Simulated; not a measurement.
InP: geometry relaxation

InP (4 atoms in the cell), computed with DFT PBE, scalar-relativistic, plane waves, PAW, no spin polarisation.

The structure derives from a Materials Project entry. It belongs to a series of runs on one base structure; here: biaxial strain in the a-b plane, c and atoms relaxed: -1.5 %. Figures and captions count atoms from 1; the log counts them from 0 in places.

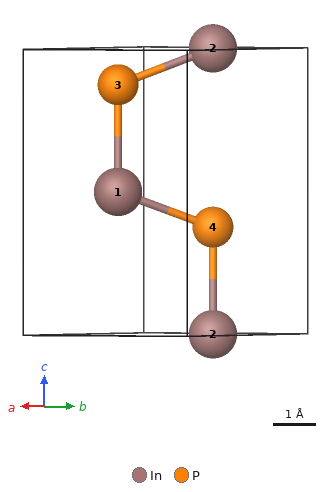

Figure 1. The starting structure (ball-and-stick view of the cell of the calculation, seen at an oblique angle; atoms are numbered from 1 in the order of the input). Near neighbours in the crystal (not all of them lie inside the picture): In has 4 P at 2.55 to 2.61 Å; P has 4 In at 2.55 to 2.61 Å.

Results in brief

- outcome: converged
- space group (tolerance 0.01 Å): P6₃mc (186)
- electrons treated: 36
- free energy: −12707.9751 eV
- Fermi energy: 7.014 eV
- gap on the k-point mesh: 0.54 eV
- pressure: 1.38 GPa
- final volume: 103.45 Å³
- largest force (length of the vector) at the end: 0.001 eV/Å
- final cell: a = 4.143 Å, b = 4.143 Å, c = 6.959 Å, α = 90.00°, β = 90.00°, γ = 120.00°
- hardware: 1 thread of Intel Xeon @ 2.50GHz (Skylake/Cascade Lake), 64 GiB of memory available, shared host
- wall time: 70 s
- peak memory: 0.51 GiB

Input file
```yaml
crystal:
  lattice:
    - [4.1431814917, 0.0, 0.0]
    - [-2.0715907459, 3.5881004243, 0.0]
    - [0.0, 0.0, 6.967195517]
  atoms:
    - { symbol: In, position: [0.6666666667, 0.3333333333, 0.5001684394] }
    - { symbol: In, position: [0.3333333333, 0.6666666667, 0.0001684394] }
    - { symbol: P, position: [0.6666666667, 0.3333333333, 0.8748325606] }
    - { symbol: P, position: [0.3333333333, 0.6666666667, 0.3748325606] }
basis:
  ecutwfc: 420
kpoints:
  mp_grid: { grid: [12, 12, 6] }
hamiltonian:
  xc: pbe
scf:
  occupations: { method: gaussian, width: 0.02 }
output:
  forces: true
  stress: true
  eigenvalues: true
  write_density: true
  write_potential: true
  elf: true
  volumetric_format: npy
relax:
  adjacent_minimum: "off"
  f_tol: 0.008
  max_steps: 40
  cell: { stress_tol: 0.015, fix: [a, b, gamma] }
```

Launched with:
```bash
dft run input.yaml --threads 1 --pin off --max-ram 2560MiB --backend cpu --events-out ev --progress --plain --runs-dir out
```

What the program printed
```
Engine: dft, x86_64-unknown-linux-gnu
Pseudopotentials: kind: paw
Pseudopotential: In, paw, valence charge 13, recommended cutoff 420 eV (normal), In.paw
Pseudopotential: P, paw, valence charge 5, recommended cutoff 420 eV (normal), P.paw
Functional definition: PBE
  parameter kappa = 0.804
  parameter beta = 0.06672455060314922
  exchange = pbe_x(kappa = kappa, mu = beta*pi^2/3)
  correlation = pbe_c(beta = beta)
Crystal: 4 atoms, lattice volume = 103.575 Å³
Basis set: ecut = 420 eV, 1991 PW (Γ), exchange–correlation on 60×60×96 points (8 copies of the dense FFT grid, shifted against one another)
Bands: 22, of which v1, the nominal top of the filled ones, is band 18 counted from 1 (17 counted from 0)
Symmetry: 12 space group operations
Space group: P63mc (ITA 186), of the structure as read, at distance tolerance 4.7e-5 Å
k-points: 76 of 864 (time reversal used)
Non-local potential: In, projectors of the file, l = 0: 2, l = 1: 2, l = 2: 2, l = 3: 2
Non-local potential: P, projectors of the file, l = 0: 2, l = 1: 2, l = 2: 2
PAW form: soft (Blöchl's): semilocal exchange-correlation on the pseudo side does not see the compensation charge
PAW one-centre angular grid: In, 590 points (default); XC on 64 Gauss nodes
PAW one-centre angular grid: P, 110 points (default); XC on 64 Gauss nodes
Initial density: superposition of atomic densities (neutral atoms: chi_scale 0, normalization atom), corrected by the library's trained network
Initial wavefunctions: pseudopotential atomic-orbital guess
Functional: x = pbe(κ = 0.804, μ = 0.2195149727645171), c = pbe(β = 0.06672455060314922)
SCF iter   1: F=—  HF=-12707.976208 eV  |F-HF|=—  |Δ(HF+E_count)|=         —  Δρ=1.91e-3  dr2=8.01e-3  ethr=1.77e-3  ⟨swp⟩=7.4  Hψ=9172  notcnv=0
preconditioner: auto → Resta (q_TF=auto, 2.288 Å⁻¹)  ε∞=3.7  [insulator: Δε(μ)=0.554 eV  Ē_g=13.206 eV  σ=0.020 eV  W_gap=1.00  n_scr=22 (ndim 8)  ℏωp=21.9 eV  f_vac=0.032  D(μ)=0.00/eV (n_scr^D=0)  ε∞_Penn≈3.7]
SCF iter   2: F=—  HF=-12707.969562 eV  |F-HF|=—  |Δ(HF+E_count)|=   6.65e-3  Δρ=9.60e-4  dr2=1.20e-3  ethr=2.23e-5  ⟨swp⟩=2.6  Hψ=4033  notcnv=0
SCF iter   3: F=—  HF=-12707.969387 eV  |F-HF|=—  |Δ(HF+E_count)|=   1.75e-4  Δρ=3.11e-4  dr2=1.87e-4  ethr=3.34e-6  ⟨swp⟩=3.0  Hψ=3103  notcnv=0
SCF iter   4: F=—  HF=-12707.969446 eV  |F-HF|=—  |Δ(HF+E_count)|=   5.97e-5  Δρ=1.41e-4  dr2=2.71e-5  ethr=5.19e-7  ⟨swp⟩=2.0  Hψ=2129  notcnv=0
SCF iter   5: F=—  HF=-12707.969469 eV  |F-HF|=—  |Δ(HF+E_count)|=   2.32e-5  Δρ=2.60e-5  dr2=8.08e-7  ethr=7.52e-8  ⟨swp⟩=3.0  Hψ=3493  notcnv=0
SCF iter   6: F=-12707.969471 eV  HF=-12707.969471 eV  |F-HF|=8.72e-8  |Δ(HF+E_count)|=   1.14e-6  Δρ=4.16e-6  dr2=2.68e-8  ethr=2.78e-10  ⟨swp⟩=12.4  Hψ=13575  notcnv=0
SCF 1 converged in 6 iterations: F = -12707.969471 eV  dr2 = 2.68e-8
  greatest PAW one-centre occupation: 0.981 electrons in one spin orbital (limit 2), on the In atom at site 1 (counted from 0), in its partial waves of l = 2
relax step   1: F+E_penalty+E_count = -12707.96947062 eV  Δ(F+E_penalty+E_count) = +0.000e0 eV  max|allowed force component| = 1.963e-1 eV/Å  Δτ_max = 0.0000 Å  P = +1.386 GPa  Ω = 103.575 Å³  fix = [a, b, gamma]  reactions: a +2.446, b +2.446 GPa  (6 SCF iters, dr2 threshold 1.00e-7 eV, accepted)
Crystal: 4 atoms, lattice volume = 103.451 Å³
Initial density: handed on by an earlier stage of this run
Initial wavefunctions: those handed on with the density
iter 1 solved again at ethr=2.25e-6 eV; its pass at ethr=3.10e-3 eV (dr2=8.09e-4 eV) is discarded
SCF iter   1: F=—  HF=-12707.975310 eV  |F-HF|=—  |Δ(HF+E_count)|=         —  Δρ=1.12e-3  dr2=8.75e-4  ethr=2.25e-6  ⟨swp⟩=3.0  Hψ=11001  notcnv=0
preconditioner: auto → Resta (q_TF=auto, 2.288 Å⁻¹)  ε∞=3.8  [insulator: Δε(μ)=0.538 eV  Ē_g=13.194 eV  σ=0.020 eV  W_gap=1.00  n_scr=22 (ndim 8)  ℏωp=21.9 eV  f_vac=0.028  D(μ)=0.00/eV (n_scr^D=0)  ε∞_Penn≈3.8]
SCF iter   2: F=—  HF=-12707.975106 eV  |F-HF|=—  |Δ(HF+E_count)|=   2.04e-4  Δρ=5.26e-4  dr2=2.24e-4  ethr=2.25e-6  ⟨swp⟩=2.6  Hψ=3052  notcnv=0
SCF iter   3: F=—  HF=-12707.975066 eV  |F-HF|=—  |Δ(HF+E_count)|=   4.00e-5  Δρ=1.05e-4  dr2=1.34e-5  ethr=6.24e-7  ⟨swp⟩=2.2  Hψ=3040  notcnv=0
SCF iter   4: F=—  HF=-12707.975068 eV  |F-HF|=—  |Δ(HF+E_count)|=   2.03e-6  Δρ=1.92e-5  dr2=4.30e-7  ethr=3.73e-8  ⟨swp⟩=2.7  Hψ=2556  notcnv=0
SCF iter   5: F=-12707.975069 eV  HF=-12707.975069 eV  |F-HF|=3.40e-8  |Δ(HF+E_count)|=   5.84e-7  Δρ=4.56e-6  dr2=2.32e-8  ethr=1.11e-9  ⟨swp⟩=11.6  Hψ=13285  notcnv=0
SCF 2 converged in 5 iterations: F = -12707.975069 eV  dr2 = 2.32e-8
  greatest PAW one-centre occupation: 0.981 electrons in one spin orbital (limit 2), on the In atom at site 0 (counted from 0), in its partial waves of l = 2
relax step   2: F+E_penalty+E_count = -12707.97506902 eV  Δ(F+E_penalty+E_count) = -5.598e-3 eV  max|allowed force component| = 1.996e-2 eV/Å  Δτ_max = 0.0147 Å  P = +1.371 GPa  Ω = 103.451 Å³  energy of the carried Pulay correction = +2.824e-5 eV  fix = [a, b, gamma]  reactions: a +2.026, b +2.026 GPa  (5 SCF iters, dr2 threshold 4.00e-7 eV, accepted)
iter 1 solved again at ethr=2.05e-8 eV; its pass at ethr=3.10e-3 eV (dr2=7.39e-6 eV) is discarded
SCF iter   1: F=—  HF=-12707.975134 eV  |F-HF|=—  |Δ(HF+E_count)|=         —  Δρ=1.07e-4  dr2=7.73e-6  ethr=2.05e-8  ⟨swp⟩=3.2  Hψ=9757  notcnv=0
preconditioner: auto → Resta (q_TF=auto, 2.288 Å⁻¹)  ε∞=3.8  [insulator: Δε(μ)=0.541 eV  Ē_g=13.194 eV  σ=0.020 eV  W_gap=1.00  n_scr=22 (ndim 8)  ℏωp=21.9 eV  f_vac=0.028  D(μ)=0.00/eV (n_scr^D=0)  ε∞_Penn≈3.8]
SCF iter   2: F=—  HF=-12707.975123 eV  |F-HF|=—  |Δ(HF+E_count)|=   1.08e-5  Δρ=5.13e-5  dr2=2.06e-6  ethr=2.05e-8  ⟨swp⟩=2.0  Hψ=2981  notcnv=0
SCF iter   3: F=—  HF=-12707.975122 eV  |F-HF|=—  |Δ(HF+E_count)|=   3.05e-7  Δρ=9.22e-6  dr2=9.79e-8  ethr=5.71e-9  ⟨swp⟩=2.3  Hψ=3046  notcnv=0
SCF iter   4: F=-12707.975122 eV  HF=-12707.975122 eV  |F-HF|=3.48e-9  |Δ(HF+E_count)|=   8.46e-9  Δρ=1.69e-6  dr2=3.09e-9  ethr=6.92e-11  ⟨swp⟩=9.9  Hψ=11970  notcnv=0
SCF 3 converged in 4 iterations: F = -12707.975122 eV  dr2 = 3.09e-9
relax step   3: F+E_penalty+E_count = -12707.97512249 eV  Δ(F+E_penalty+E_count) = -5.347e-5 eV  max|allowed force component| = 1.032e-3 eV/Å  Δτ_max = 0.0014 Å  P = +1.378 GPa  Ω = 103.451 Å³  energy of the carried Pulay correction = +2.842e-5 eV  fix = [a, b, gamma]  reactions: a +2.069, b +2.069 GPa  (4 SCF iters, dr2 threshold 2.49e-8 eV, accepted)
Initial wavefunctions: pseudopotential atomic-orbital guess (no wavefunctions were taken with the density)
iter 1 solved again at ethr=8.67e-7 eV; its pass at ethr=3.10e-3 eV (dr2=3.12e-4 eV) is discarded
SCF iter   1: F=—  HF=-12707.975100 eV  |F-HF|=—  |Δ(HF+E_count)|=         —  Δρ=3.08e-6  dr2=5.71e-9  ethr=8.67e-7  ⟨swp⟩=3.2  Hψ=13553  notcnv=0
eigensolver tolerance schedule: the retry pair's looser diagonalisation over-reported the residual by 54663.26 of it (diagonalisation noise at an unbounded share of the residual, at the tolerance the schedule requests for it); recorded, not acted on — ethr = c·dr2/N_el stays at c = 1.0e-1
SCF iter   2: F=—  HF=-12707.975091 eV  |F-HF|=—  |Δ(HF+E_count)|=   8.62e-6  Δρ=2.79e-6  dr2=4.16e-9  ethr=1.59e-11  ⟨swp⟩=3.9  Hψ=4572  notcnv=0
SCF iter   3: F=—  HF=-12707.975091 eV  |F-HF|=—  |Δ(HF+E_count)|=  4.20e-10  Δρ=1.62e-6  dr2=1.51e-9  ethr=1.15e-11  ⟨swp⟩=2.0  Hψ=2711  notcnv=0
SCF iter   4: F=—  HF=-12707.975091 eV  |F-HF|=—  |Δ(HF+E_count)|=   1.51e-9  Δρ=1.16e-6  dr2=7.34e-10  ethr=4.20e-12  ⟨swp⟩=2.0  Hψ=3071  notcnv=0
SCF iter   5: F=—  HF=-12707.975091 eV  |F-HF|=—  |Δ(HF+E_count)|=  2.84e-10  Δρ=6.30e-7  dr2=2.14e-10  ethr=2.04e-12  ⟨swp⟩=2.3  Hψ=2564  notcnv=0
SCF iter   6: F=—  HF=-12707.975091 eV  |F-HF|=—  |Δ(HF+E_count)|=  1.06e-10  Δρ=2.69e-7  dr2=3.58e-11  ethr=1.00e-12  ⟨swp⟩=2.1  Hψ=2615  notcnv=0
SCF iter   7: F=—  HF=-12707.975091 eV  |F-HF|=—  |Δ(HF+E_count)|=  1.64e-11  Δρ=8.71e-8  dr2=3.92e-12  ethr=1.00e-12  ⟨swp⟩=1.1  Hψ=1679  notcnv=0
SCF iter   8: F=-12707.975091 eV  HF=-12707.975091 eV  |F-HF|=1.82e-12  |Δ(HF+E_count)|=  1.82e-12  Δρ=2.71e-8  dr2=3.48e-13  ethr=1.00e-12  ⟨swp⟩=6.5  Hψ=7895  notcnv=0
SCF 4 converged in 8 iterations: F = -12707.975091 eV  dr2 = 3.48e-13
relax step   4: F+E_penalty+E_count = -12707.97509090 eV  Δ(F+E_penalty+E_count) = +3.159e-5 eV  max|allowed force component| = 1.022e-3 eV/Å  Δτ_max = 0.0000 Å  P = +1.378 GPa  Ω = 103.451 Å³  fix = [a, b, gamma]  reactions: a +2.069, b +2.069 GPa  stress off target by 2.75e-3 GPa on what of the cell is left free  SCF on the basis re-selected at this cell (its energy is not comparable with the rows above)  (8 SCF iters)
```

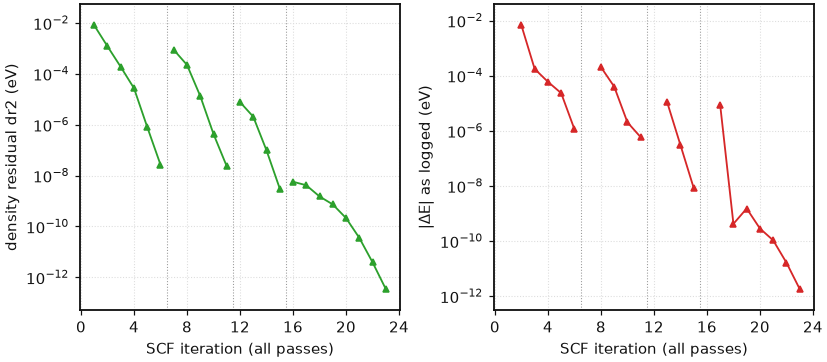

Figure 2. Convergence of the self-consistent field: density residual dr2 and size of the energy change against the SCF iteration. The dotted lines part the SCF passes of the relaxation: geometry steps, rejected trials and re-solves on a re-selected basis. The passes take 6, 5, 4 and 8 iterations.

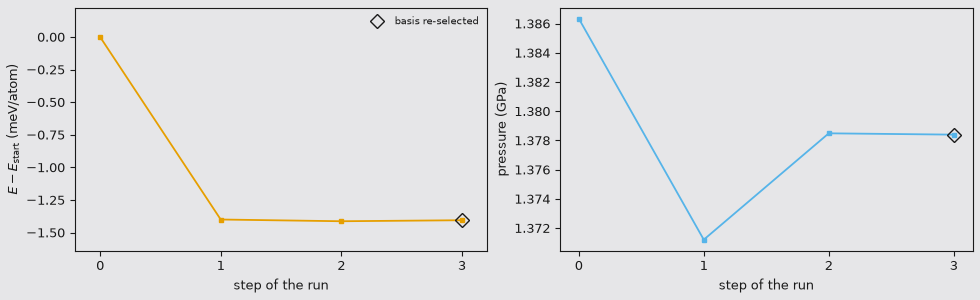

Figure 3. Progress of the relaxation, step by step (the first geometry is step 0 here and step 1 in the log). The largest moves relative to the cell, 0.013 Å, are those of In1, In2, P3 and P4. Largest moves by element: P 0.013 Å, In 0.013 Å. Over 2 geometry steps the energy falls by 1.4 meV per atom. Largest force component: 0.2 eV/Å at the start, 0.001 eV/Å at the end. Pressure: 1.39 GPa at the start and 1.38 GPa at the end. A last SCF at the same geometry on a re-selected plane-wave basis shifts the energy by +0.0 meV per atom. (Atoms are counted from 1 in the order of the input.)

```
basis re-selected at this cell: Δ(F+E_penalty+E_count) = +3.159e-5 eV, ΔP = -0.000 GPa vs the last step (what re-selecting the basis moved, of the pressure what is left beyond the Pulay correction that the steps carried, after the strain that the cell walked since its last selection, with what the two solves' SCF thresholds leave and, on support functions, any second-order correction that the steps lacked; it is no measure of the basis error at this ecutwfc). This SCF's stress stands 2.75e-3 GPa from its target on what of the cell is left free (relax.cell.stress_tol is 1.50e-2 GPa) and its largest allowed force component is 1.02e-3 eV/Å (relax.f_tol is 8.00e-3 eV/Å): within both
SCF converged after 8 iterations
Free energy (F): -12707.975091 eV
Harris-Foulkes:  -12707.975091 eV  (|F-HF|=1.82e-12)
Internal energy: -12707.975091 eV  (E = F + TS)
E sigma→0 (E₀):  -12707.975091 eV
Fermi energy:    7.013549 eV
--- Per-component energies (eV) ---
  E_band       = -114.215127
  E_kinetic    = 625.827778
  E_local      = -2833.218701  (includes V_loc(G=0)·N_el)
  E_nonlocal   = 802.798946
  E_hartree    = 1117.015141
  E_xc         = -552.593517
  E_vxc        = -318.932877  (∫ρ·V_xc dr)
  E_paw        = -9450.427003  (= ΣΔE_a)
  E_vpaw       = -624.720644  (= ΣTr[D̂ρ^β])
  E_aug_tail   = 0.000058  (compensation charges beyond the density's cutoff)
  E_ewald      = -2417.377792
  E_smearing   = -0.000000  (= −TS)
  E_closure    = 0.000000  (closes the sum)
  Σ components = -12707.975091   (vs F -12707.975091, Δ=0.00e0)
--- Forces (eV/Å), atoms counted from 1 ---
  atom   1  In     0.00000000     0.00000000     0.00102224
  atom   2  In     0.00000000    -0.00000000     0.00102224
  atom   3  P      0.00000000     0.00000000    -0.00102223
  atom   4  P      0.00000000    -0.00000000    -0.00102223
  max |Σ_I F_I| component: 1.89e-8 eV/Å
--- Stress (GPa, compression-positive) ---
        2.068973      -0.000000       0.000000
       -0.000000       2.068973       0.000000
        0.000000       0.000000      -0.002751
  P = ⅓ Tr σ = 1.3784 GPa (13.784 kbar)
--- Band table (eV; the first three rows and the last of 76) ---
  k-point 0: bands = ["-7.5774", "-7.4798", "-7.4761", "-7.4761", "-7.4564", "-7.4564", "-7.3557", "-7.3557", "-7.3276", "-7.3276", "-4.6848", "-3.1237", "1.0065", "5.8000", "5.8000", "6.4958", "6.7428", "6.7428", "7.2838", "8.1093", "10.7504", "10.7504"]
  k-point 1: bands = ["-7.5710", "-7.4865", "-7.4750", "-7.4750", "-7.4580", "-7.4580", "-7.3535", "-7.3535", "-7.3292", "-7.3292", "-4.6118", "-3.2880", "1.3071", "5.5766", "5.8531", "5.8531", "6.6660", "6.6660", "8.0587", "8.1727", "10.7067", "10.8210"]
  k-point 2: bands = ["-7.5535", "-7.5047", "-7.4720", "-7.4720", "-7.4621", "-7.4621", "-7.3479", "-7.3479", "-7.3339", "-7.3339", "-4.3988", "-3.6620", "2.0839", "4.3382", "6.0037", "6.0037", "6.4691", "6.4691", "8.3523", "8.6449", "10.8924", "11.0234"]
  k-point 75: bands = ["-7.6133", "-7.6133", "-7.4267", "-7.4267", "-7.4148", "-7.4148", "-7.3460", "-7.3460", "-7.3422", "-7.3422", "-2.5179", "-2.5179", "1.1438", "1.1438", "3.5634", "3.5634", "5.2022", "5.2022", "9.0995", "9.0995", "11.2374", "11.2374"]
--- Relaxed structure (3 steps of the walk, 3 accepted, 1 SCFs on fresh bases) ---
  F+E_penalty+E_count = -12707.97509090 eV   max|allowed force component| = 1.022e-3 eV/Å   (the final SCF, on the basis selected at the relaxed cell)
  cell:  # Å, volume = 103.4506 Å³
    - [4.143181491699015, 2.8867466084254485e-11, -1.0265474350748974e-34]
    - [-2.0715907458745075, 3.5881004242864187, 8.811424721507523e-35]
    - [-1.726247498930918e-34, 7.143093099024489e-35, 6.958802476319934]
  atoms:
    - { symbol: In, position: [0.6666666666666666, 0.33333333333333326, 0.5020747197410665] }
    - { symbol: In, position: [0.33333333333333326, 0.6666666666666665, 0.0020747197410667015] }
    - { symbol: P, position: [0.6666666666666666, 0.33333333333333326, 0.8729262802589329] }
    - { symbol: P, position: [0.33333333333333326, 0.6666666666666665, 0.3729262802589332] }
```

Trajectory as extended XYZ (Å, eV, eV/Å), 4 frames, from step=1 to step=4
```
4
Lattice="4.1432 0.0000 0.0000 -2.0716 3.5881 0.0000 0.0000 0.0000 6.9672" Properties=species:S:1:pos:R:3:forces:R:3 step=1 energy=-12707.96947 pressure_GPa=1.39
In    2.0716    1.1960    3.4848    0.0000   0.0000   0.1963
In    0.0000    2.3921    0.0012    0.0000   0.0000   0.1963
P     2.0716    1.1960    6.0951    0.0000   0.0000  -0.1963
P     0.0000    2.3921    2.6115    0.0000   0.0000  -0.1963
4
Lattice="4.1432 0.0000 0.0000 -2.0716 3.5881 0.0000 0.0000 0.0000 6.9589" Properties=species:S:1:pos:R:3:forces:R:3 step=2 energy=-12707.97507 pressure_GPa=1.37
In    2.0716    1.1960    3.4953    0.0000   0.0000  -0.0200
In    0.0000    2.3921    0.0159    0.0000   0.0000  -0.0200
P     2.0716    1.1960    6.0732    0.0000   0.0000   0.0200
P     0.0000    2.3921    2.5937    0.0000   0.0000   0.0200
4
Lattice="4.1432 0.0000 0.0000 -2.0716 3.5881 0.0000 0.0000 0.0000 6.9588" Properties=species:S:1:pos:R:3:forces:R:3 step=3 energy=-12707.97512 pressure_GPa=1.38
In    2.0716    1.1960    3.4938    0.0000   0.0000   0.0010
In    0.0000    2.3921    0.0144    0.0000   0.0000   0.0010
P     2.0716    1.1960    6.0745    0.0000   0.0000  -0.0010
P     0.0000    2.3921    2.5951    0.0000   0.0000  -0.0010
4
Lattice="4.1432 0.0000 0.0000 -2.0716 3.5881 0.0000 0.0000 0.0000 6.9588" Properties=species:S:1:pos:R:3:forces:R:3 step=4 energy=-12707.97509 pressure_GPa=1.38
In    2.0716    1.1960    3.4938    0.0000   0.0000   0.0010
In    0.0000    2.3921    0.0144    0.0000   0.0000   0.0010
P     2.0716    1.1960    6.0745    0.0000   0.0000  -0.0010
P     0.0000    2.3921    2.5951    0.0000   0.0000  -0.0010
```

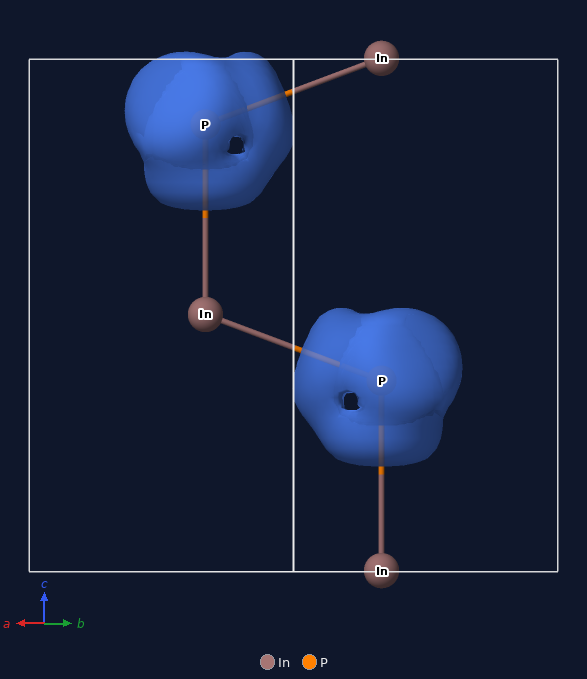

Figure 4. Isosurface of the ELF at 0.75 (blue), seen along [110]. Only the valence region is drawn (cores and ρ < 0.01 e/Å³ removed). Sticks mark near contacts. The outline is the cell set on symmetry axes. Along the contacts the grid gives the following. In–P (2.56 Å): the ELF is about 0.55 at the midpoint. In a PAW calculation such maps are meaningful between the atoms, not at the nuclei.

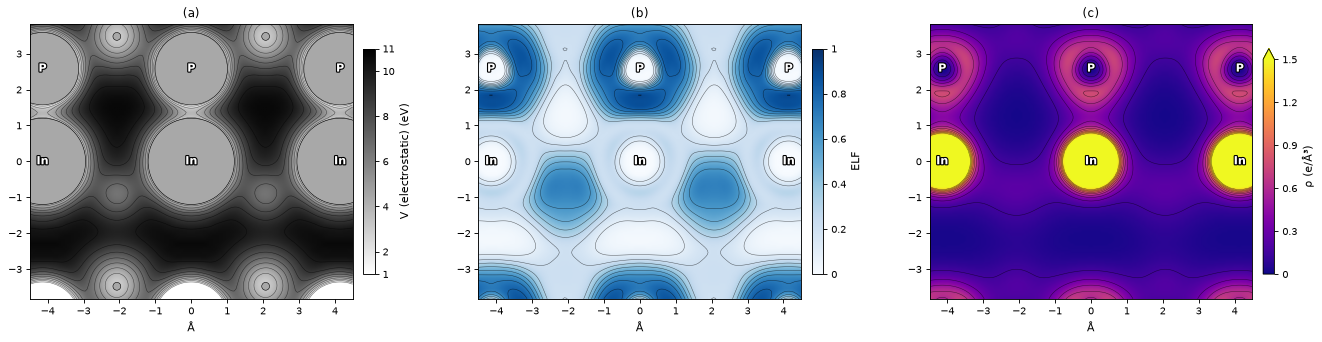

Figure 5. (a) electrostatic potential (local pseudopotential plus Hartree) felt by an electron; (b) electron localisation function; (c) valence charge density (pseudo) on the (010) plane of the conventional cell. Grey discs, where drawn, cover atomic cores. Atoms in the plane: In and P. In–P (2.58 Å): the density is about 0.42 e/Å³ at the midpoint; the ELF is about 0.55 at the midpoint. Away from the nuclei the density in this plane falls to 0.02 e/Å³ at its lowest. Outside the cores the potential energy rises away from the atoms and is highest about 2.3 Å from the nearest atoms; outside the discs it spans about 9 eV, and its zero is arbitrary.
